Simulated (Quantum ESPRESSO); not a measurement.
System: Ti₃Al (space group P-6m2).

Method: plane-wave DFT, no spin polarisation; energies at scaled volumes of the given cell, shape and fractions fixed, counted from the fit's minimum, third-order Birch-Murnaghan fit (Quantum ESPRESSO 7.5). All runs: no spin polarisation.

occupations Fermi–Dirac; smearing width 0.05 eV.

Settings that differ: r2SCAN: density cutoff 4080 eV, wave cutoff 1020 eV, k mesh 6×6×2, potentials SG15-PBE-1.2; PBEsol: density cutoff 4900 eV, wave cutoff 612 eV, k mesh 10×10×3, potentials GBRV-1.5-PBEsol.

Describe the result: the energy against volume, with one curve for each functional. The cases: r2SCAN; PBEsol.

The fitted equilibrium volumes, smallest first, are PBEsol 16.592, r2SCAN 17.077 Å³/atom. The fitted bulk moduli, smallest first, are PBEsol 117, r2SCAN 119 GPa.

r2SCAN:
```tsv
volume (Å³/atom)	energy (meV/atom)
16.09	23.09
16.44	9.50
16.78	2.00
17.12	0.04
17.46	3.12
17.80	10.80
18.15	22.66
```

PBEsol:
```tsv
volume (Å³/atom)	energy (meV/atom)
16.09	5.74
16.44	0.55
16.78	0.75
17.12	5.85
17.46	15.40
17.80	28.97
18.15	46.21
```

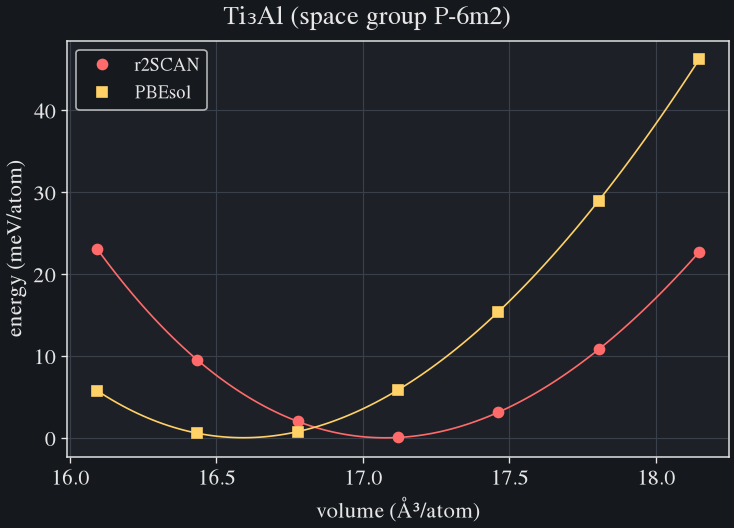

Note: coarse k mesh (r2SCAN); potentials made for another functional (r2SCAN); the atomic fractions, and in a volume scan the shape, are frozen while scaling, which makes layered, chain and framework solids too stiff.

Wall-clock times with 4 atoms in the input: PBEsol single point (7 runs), 33 to 47 s each; PBEsol equation of state, 4.7 min; r2SCAN single point (7 runs), 5.7 to 6.9 min each; r2SCAN equation of state, 45 min. They ran on 2 MPI ranks of AMD EPYC 7R43 (Zen 3). Launch command: `OMP_NUM_THREADS=1 mpirun -n 2 pw.x -nk 2 -in pw.in > pw.out`. This isn't a like-for-like benchmark. The hosts were shared, so the times are rough.
